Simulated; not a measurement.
**Energy of BAs along a shift of atoms along one path**

System: BAs (Cmm2, 8 atoms in the cell).
Method: DFT r2SCAN, scalar-relativistic, plane waves, PAW, no spin polarisation.

The 6 runs differ only in the geometry, by a shift of atoms along one path in a fixed cell. The shift s is measured from run 4: As5 moves along the Cartesian direction (0.00, 1.00, 0.00). The structure derives from an entry of the Crystallography Open Database.

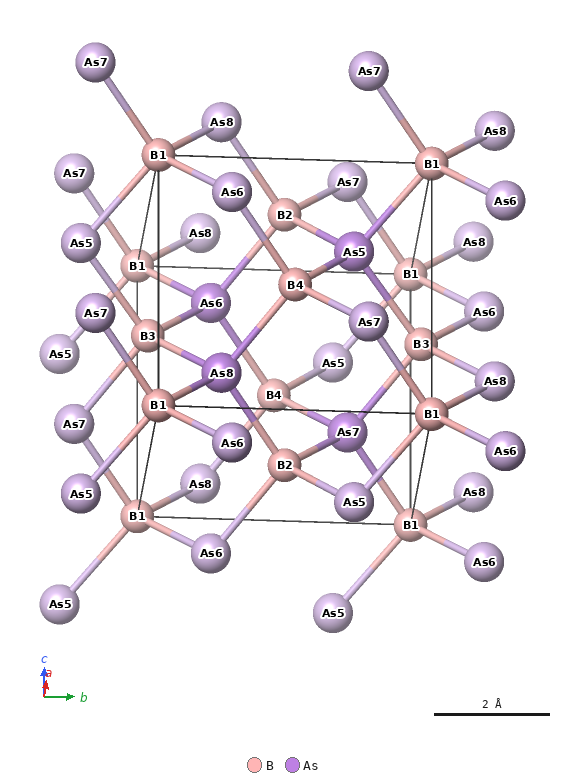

Figure 1. The structure of run 4 (ball-and-stick view of the cell of the calculation, seen at an oblique angle; neighbours outside the cell are drawn fainter; atoms are numbered from 1 in the order of the input). An atom can appear more than once, as a periodic image.

**Input of run 4**
```yaml
crystal:
  lattice:
    - [4.7838343937, 0.0, 0.0]
    - [0.0, -4.7838343937, 0.0]
    - [0.0, 0.0, -4.7838343937]
  atoms:
    - { symbol: B, position: [0.0, 0.0, 0.0] }
    - { symbol: B, position: [0.5, 0.5, 0.0] }
    - { symbol: B, position: [0.5, 0.0, 0.5] }
    - { symbol: B, position: [0.0, 0.5, 0.5] }
    - { symbol: As, position: [0.75, 0.7353673864, 0.75] }
    - { symbol: As, position: [0.25, 0.25, 0.75] }
    - { symbol: As, position: [0.25, 0.75, 0.25] }
    - { symbol: As, position: [0.75, 0.25, 0.25] }
basis:
  ecutwfc: 500
kpoints:
  mp_grid: { grid: [6, 6, 6] }
hamiltonian:
  xc: r2scan
scf:
  occupations: { method: gaussian, width: 0.05 }
output:
  forces: true
  stress: true
  eigenvalues: true
```

Command:
```bash
dft run input.yaml --threads 1 --pin off --max-ram 2560MiB --backend cpu --events-out ev --progress --plain --runs-dir out
```

Lattice vectors (Å) and fractional positions of run 4:
```
   4.783834    0.000000    0.000000
   0.000000   -4.783834    0.000000
   0.000000    0.000000   -4.783834
B   0.000000  0.000000  0.000000
B   0.500000  0.500000  0.000000
B   0.500000  0.000000  0.500000
B   0.000000  0.500000  0.500000
As  0.750000  0.735367  0.750000
As  0.250000  0.250000  0.750000
As  0.250000  0.750000  0.250000
As  0.750000  0.250000  0.250000
```

Run 2 differs from it as follows:
```diff
-    - { symbol: As, position: [0.75, 0.7353673864, 0.75] }
+    - { symbol: As, position: [0.75, 0.7625422402, 0.75] }
```

**Results, with one run withheld**

| run | shift s of As5 (Å) | free energy per atom, from the lowest run given (meV) | pressure (GPa) | gap on the mesh (eV) | force along the path (eV/Å) |
| --- | --- | --- | --- | --- | --- |
| 1 | −0.1700 | 10.62 | 0.21 | 1.18 | 2.017 |
| 2 | −0.1300 | ? | ? | ? | ? |
| 3 | −0.0300 | 0.00 | 0.04 | 1.31 | −0.811 |
| 4 | 0.0000 | 4.18 | 0.11 | 1.24 | −1.417 |
| 5 | 0.0100 | 6.07 | 0.14 | 1.22 | −1.617 |
| 6 | 0.0200 | 8.22 | 0.17 | 1.20 | −1.818 |

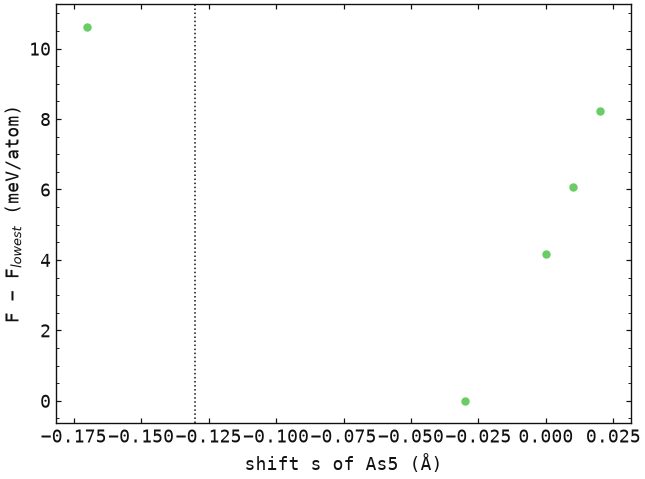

Figure 2. Free energy per atom of the runs given; the dotted line marks run 2.

Estimate the energy of run 2 from the others.

A cubic polynomial in the coordinate, fitted to the 5 runs given, misses them by under 0.01 meV per atom. With x = s + 0.0340, it reads F = −0.3856 + 91.422 x + 1260.5 x² − 49.808 x³ (meV per atom). At run 2 it gives 2.50 meV per atom, and the run itself gives 2.53. The slope of the fit gives a force −dF/ds of 1.216 eV/Å along the path (summed over the atoms that move), and the printed forces give 1.215 eV/Å. The fit has its minimum at s = −0.0702 Å. The gap on the mesh lies between 1.18 eV (run 1) and 1.31 eV (run 3); run 2 has 1.27 eV. These are gaps of this functional on this mesh, which can miss the band edges; they aren't the measured gap.

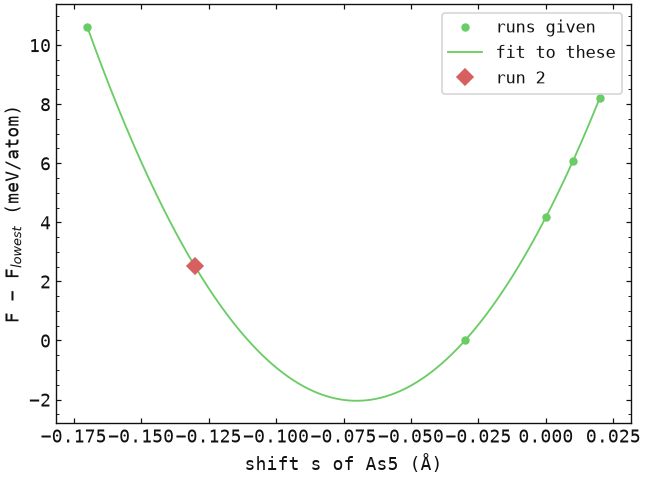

Figure 3. The fit and the withheld run.

**Output, shortened to warnings, some set-up lines, iterations and results (run 2)**
```
Basis set: ecut = 500 eV, 2801 PW (Γ), exchange–correlation on 144×144×144 points (64 copies of the dense FFT grid, shifted against one another)
Symmetry: 4 space group operations
k-points: 52 of 216 (time reversal used)
Initial density: superposition of atomic densities (neutral atoms: chi_scale 0, normalization atom), corrected by the library's trained network
[...]
SCF iter   1: F=—  HF=-20085.234949 eV  |F-HF|=—  |Δ(HF+E_count)|=         —  Δρ=5.91e-3  dr2=4.25e-2  dr2_τ=3.77e-1  ethr=1.77e-3  ⟨swp⟩=6.3  Hψ=8769  notcnv=0  defer=1
SCF iter   2: F=—  HF=-20085.331251 eV  |F-HF|=—  |Δ(HF+E_count)|=   9.63e-2  Δρ=2.94e-3  dr2=6.15e-3  dr2_τ=2.53e-4  ethr=5.90e-5  ⟨swp⟩=2.1  Hψ=4837  notcnv=0  defer=164
SCF iter   3: F=—  HF=-20085.331140 eV  |F-HF|=—  |Δ(HF+E_count)|=   1.11e-4  Δρ=1.37e-3  dr2=1.11e-3  dr2_τ=3.10e-5  ethr=8.54e-6  ⟨swp⟩=2.3  Hψ=2747  notcnv=0  defer=112
SCF iter   4: F=—  HF=-20085.331267 eV  |F-HF|=—  |Δ(HF+E_count)|=   1.26e-4  Δρ=2.99e-4  dr2=6.10e-5  dr2_τ=7.56e-7  ethr=1.54e-6  ⟨swp⟩=2.0  Hψ=2617  notcnv=0  defer=112
SCF iter   5: F=—  HF=-20085.331281 eV  |F-HF|=—  |Δ(HF+E_count)|=   1.46e-5  Δρ=3.19e-5  dr2=1.14e-6  dr2_τ=2.81e-8  ethr=8.48e-8  ⟨swp⟩=2.4  Hψ=2735  notcnv=0  defer=112
SCF iter   6: F=-20085.331282 eV  HF=-20085.331282 eV  |F-HF|=4.28e-8  |Δ(HF+E_count)|=   3.62e-7  Δρ=7.79e-6  dr2=4.76e-8  dr2_τ=1.95e-9  ethr=1.39e-10  ⟨swp⟩=9.4  Hψ=9943  …
SCF 1 converged in 6 iterations: F = -20085.331282 eV  dr2 = 4.76e-8
SCF converged after 6 iterations
Free energy (F): -20085.331282 eV
Harris-Foulkes:  -20085.331282 eV  (|F-HF|=4.28e-8)
Internal energy: -20085.331282 eV  (E = F + TS)
E sigma→0 (E₀):  -20085.331282 eV
Fermi energy:    11.711860 eV
--- Per-component energies (eV) ---
  E_band       = -894.835999
  E_kinetic    = 605.672679
  E_local      = -6793.967036  (includes V_loc(G=0)·N_el)
  E_nonlocal   = -2630.510820
  E_hartree    = 3770.803946
  E_xc         = -422.428816
  E_vxc        = -502.220096  (∫ρ·V_xc dr)
  E_paw        = -7716.607289  (= ΣΔE_a)
  E_vpaw       = 859.601492  (= ΣTr[D̂ρ^β])
  E_aug_tail   = -0.000027  (compensation charges beyond the density's cutoff)
  E_vtau       = 24.991858  (kinetic-family band-sum trace: ∫τ·v_τ [+ j·A + Jᵃ·Aᵃ] dr)
  E_ewald      = -6892.390520
  E_core_change = -5.903399  (= ΣΔE_core)
  E_smearing   = -0.000000  (= −TS)
  E_closure    = 0.000000  (closes the sum)
  Σ components = -20085.331282   (vs F -20085.331282, Δ=0.00e0)
--- Forces (eV/Å), atoms counted from 1 ---
  atom   1  B      0.15572031    -0.26245198    -0.15572031
  atom   2  B      0.12739927    -0.24277853     0.12739927
  atom   3  B     -0.15572031    -0.26245198     0.15572031
  atom   4  B     -0.12739927    -0.24277853    -0.12739927
  atom   5  As     0.00000000     1.21510726     0.00000000
  atom   6  As    -0.00000000    -0.17856860     0.00000000
  atom   7  As     0.00000000     0.15249174     0.00000000
  atom   8  As    -0.00000000    -0.17856860     0.00000000
  max |Σ_I F_I| component: 7.85e-7 eV/Å
--- Stress (GPa, compression-positive) ---
        0.113091       0.000000      -0.580064
        0.000000       0.014976       0.000000
       -0.580064       0.000000       0.113091
  P = ⅓ Tr σ = 0.0804 GPa (0.804 kbar)
```

Run times: 6 timed runs behind this (r2SCAN single point; inputs of 8 atoms) needed 58 to 72 s of wall time each (median 65 s), on one thread of Intel Xeon at 2.5 GHz (Skylake/Cascade Lake). The hosts were shared, so the times are rough. The program was a development build.
